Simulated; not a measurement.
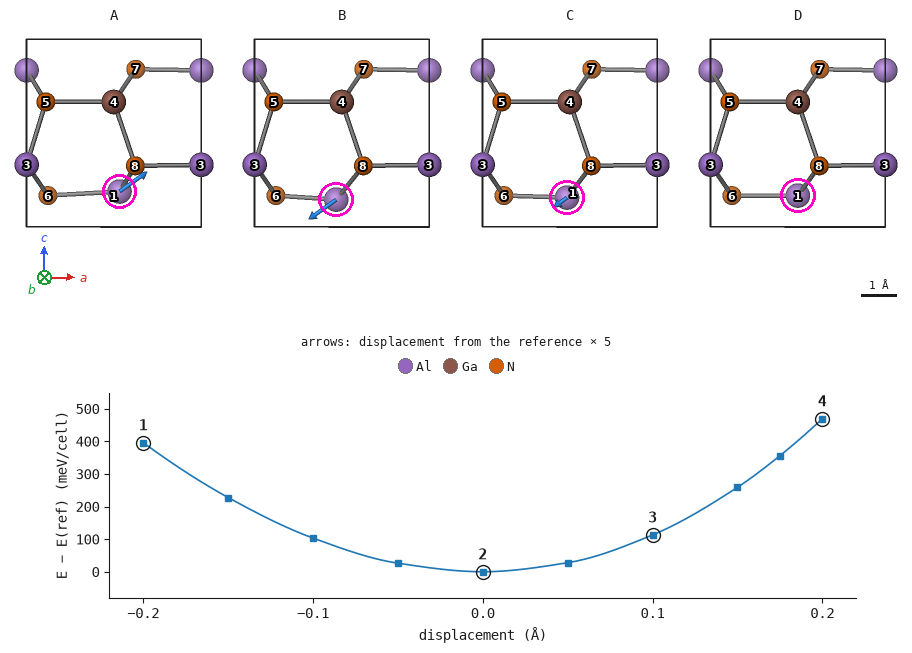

Energy scan for solid Al3GaN4 (Pm), in which an Al atom (one in each cell of 8 atoms) is moved towards the nearest copy of atom 2 (Al) at 3.092 Å, all else fixed. The frames are shuffled; the numbered points of the plot belong to them. The picture is a ball-and-stick view of the cell of the calculation, seen along the b axis. The ringed atoms are those of the scanned coordinate. Blue arrows: displacements from the reference.

The calculation used DFT r2SCAN, scalar-relativistic, plane waves, PAW. Settings: plane-wave cutoff 500 eV; k-point mesh 6 × 8 × 4; occupations gaussian; smearing width 0.05 eV; no spin polarisation. Energies (free energies at the smearing named) are counted from the relaxed crystal.

Q: Match the frames to the points.

A: Point 1 is frame A (the displacement −0.20 Å, 396 meV/cell); 2 is frame D (the displacement 0.00 Å, 0 meV/cell); 3 is frame C (the displacement 0.10 Å, 113 meV/cell); 4 is frame B (the displacement 0.20 Å, 469 meV/cell). Of the computed points the lowest is at the displacement 0.00 Å, 0 meV/cell. The end points stand at 396 meV/cell (−0.20 Å) and 469 meV/cell (0.20 Å). A fit over the points gives a curvature at zero of about 22 eV/Å². The well is lopsided: at ±0.200 Å the energy is 1.2 times higher on the positive side. At the highest point the shortest interatomic distance is 1.74 Å, against 1.88 Å in the reference. The distortion keeps the space group Pm.

Cost: 10 of the runs behind this (r2SCAN single point; inputs of 8 atoms) needed 6.1 to 16 s of wall time each (median 6.4 s), on 2 threads of AMD EPYC 9R45 (Zen 5) or Arm Neoverse V2. Launch command: `dft run input.yaml --threads 2 --pin off --max-ram 5120MiB --backend cpu --events-out ev --progress --plain --runs-dir out`. The hosts were shared with other jobs. The program was a development build.
